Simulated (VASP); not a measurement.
**Energy of H along an even scaling of the cell**

System: H (P4/mmm, 1 atom in the cell).
Method: Kohn-Sham DFT of a periodic cell, PBE, VASP PAW PBE potentials, recommended, no spin polarisation (VASP 6.6.1).

The 7 runs differ only in the geometry, by an even scaling of the cell at fixed fractional positions. The structure derives from a Materials Project entry.

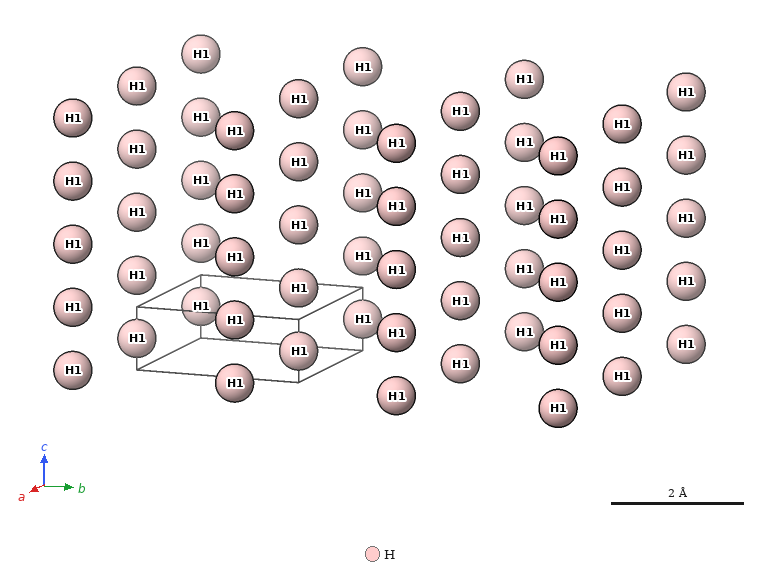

Figure 1. The structure of run 4 (ball-and-stick view of the cell of the calculation, repeated 2 × 3 × 5, seen slightly off an axis; atoms are numbered from 1 in the order of the input).

### INCAR of run 4
```
  ALGO = Normal
  EDIFF = 1E-7
  ENCUT = 520
  GGA = PE
  ISIF = 2
  ISMEAR = -1
  LASPH = T
  LCHARG = T
  LELF = T
  LREAL = F
  LVHAR = T
  LWAVE = F
  NBANDS = 6
  NELM = 100
  PREC = Accurate
  SIGMA = 0.05
```

### KPOINTS of run 4
```
k-points
0
Gamma
  10 10 26
```

### POSCAR of run 4
```
H
1.0
    2.6496387389      0.0000000000      0.0000000000
    0.0000000000      2.6496387389      0.0000000000
    0.0000000000      0.0000000000      0.9804929200
H
1
Direct
    0.0000000000      0.0000000000      0.5000000000
```

Command:
```bash
cat potpaw_PBE.64/H/POTCAR > POTCAR
mpirun -np 1 vasp_std > vasp.out
```

Lattice vectors (Å) and fractional positions of run 4:
```
   2.649639    0.000000    0.000000
   0.000000    2.649639    0.000000
   0.000000    0.000000    0.980493
H   0.000000  0.000000  0.500000
```

Run 5 has the same physical settings and fractional positions; its lattice vectors (Å) are:
```
   2.667187    0.000000    0.000000
   0.000000    2.667187    0.000000
   0.000000    0.000000    0.986986
```

### Results, with one run withheld

| run | volume per atom (Å³) | free energy per atom, from the lowest run given (meV) | pressure (GPa) |
| --- | --- | --- | --- |
| 1 | 6.471 | 9.99 | 4.30 |
| 2 | 6.608 | 6.47 | 3.33 |
| 3 | 6.746 | 3.79 | 2.43 |
| 4 | 6.884 | 1.84 | 1.60 |
| 5 | 7.021 | ? | ? |
| 6 | 7.159 | 0.00 | 0.11 |
| 7 | 7.297 | 0.00 | −0.55 |

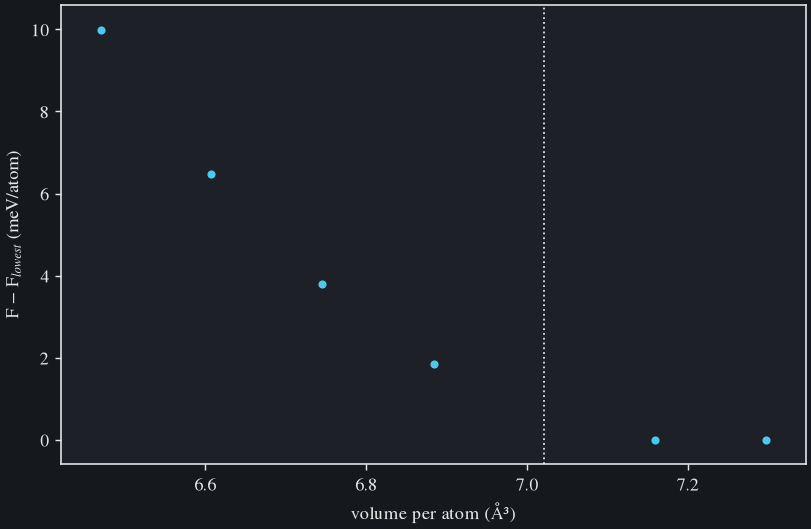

Figure 2. Free energy per atom of the runs given; the dotted line marks run 5.

Estimate the energy of run 5 from the others.

A cubic polynomial in V^(−2/3) (the Birch–Murnaghan form), fitted to the 6 runs given, misses them by at most 0.01 meV per atom. With x = V^(−2/3) − 0.27723 Å⁻², it reads F = 2.2403 + 470.2 x + 23648 x² − 28510 x³ (meV per atom). At run 5 it gives 0.61 meV per atom, and the run itself gives 0.60. The slope of the fit gives a pressure −dF/dV of 1.06 GPa there, and the run prints 0.83 GPa. The two needn't agree exactly: the fit is approximate, and the printed stress carries an error of its own. The fit has its minimum at 7.230 Å³ per atom, where V d²F/dV² gives 34.5 GPa. Cell shape and fractional positions are held, so this is the stiffness under even scaling; the relaxed bulk modulus wasn't computed.

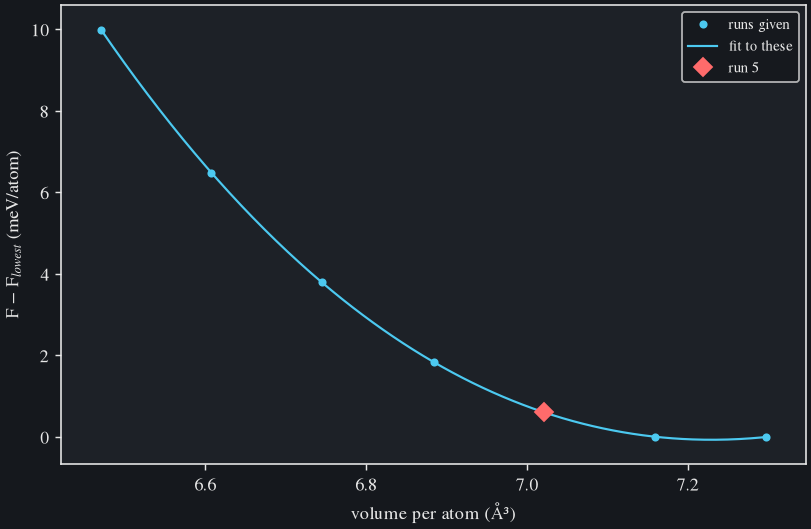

Figure 3. The fit and the withheld run.

### OSZICAR and lines of OUTCAR (run 5)
```
N       E                     dE             d eps       ncg     rms          rms(c)
DAV:   1    -0.302016596952E+01   -0.30202E+01   -0.23609E+02  3744   0.714E+01
DAV:   2    -0.310991803628E+01   -0.89752E-01   -0.89752E-01  4674   0.561E+00
DAV:   3    -0.310996774638E+01   -0.49710E-04   -0.49710E-04  4008   0.130E-01
DAV:   4    -0.310996776222E+01   -0.15842E-07   -0.15824E-07  5220   0.205E-03
DAV:   5    -0.310996776206E+01    0.15665E-09   -0.27380E-11  3978   0.206E-05    0.180E+00
DAV:   6    -0.304858630368E+01    0.61381E-01   -0.18892E-02  3858   0.438E-01    0.106E+00
DAV:   7    -0.301716998946E+01    0.31416E-01   -0.44581E-02  3984   0.717E-01    0.103E-01
DAV:   8    -0.301844575758E+01   -0.12758E-02   -0.97507E-04  3834   0.139E-01    0.105E-02
DAV:   9    -0.301845839786E+01   -0.12640E-04   -0.14576E-05  4476   0.197E-02    0.329E-03
DAV:  10    -0.301846130723E+01   -0.29094E-05   -0.26020E-06  3852   0.927E-03    0.527E-04
DAV:  11    -0.301846130726E+01   -0.35730E-10   -0.10301E-08  4398   0.596E-04
   1 F= -.30184613E+01 E0= -.30184530E+01  d E =-.166442E-04
[... from OUTCAR:]
  free energy    TOTEN  =        -3.01846131 eV
  energy without entropy =       -3.01844466  energy(sigma->0) =       -3.01845299
 E-fermi :  -1.5860     XC(G=0):  -6.7460     alpha+bet : -3.9326
  free  energy   TOTEN  =        -3.0184613073 eV
  energy  without entropy=       -3.0184446630  energy(sigma->0) =       -3.01845299
```

Wall-clock times: PBE single point, 3.5 s; PBE equation of state (6 runs), 3.9 to 4 s each. They ran on one MPI rank of AMD EPYC 9R45 (Zen 5). Each time covers all that its run computed. The hosts were shared with other jobs.
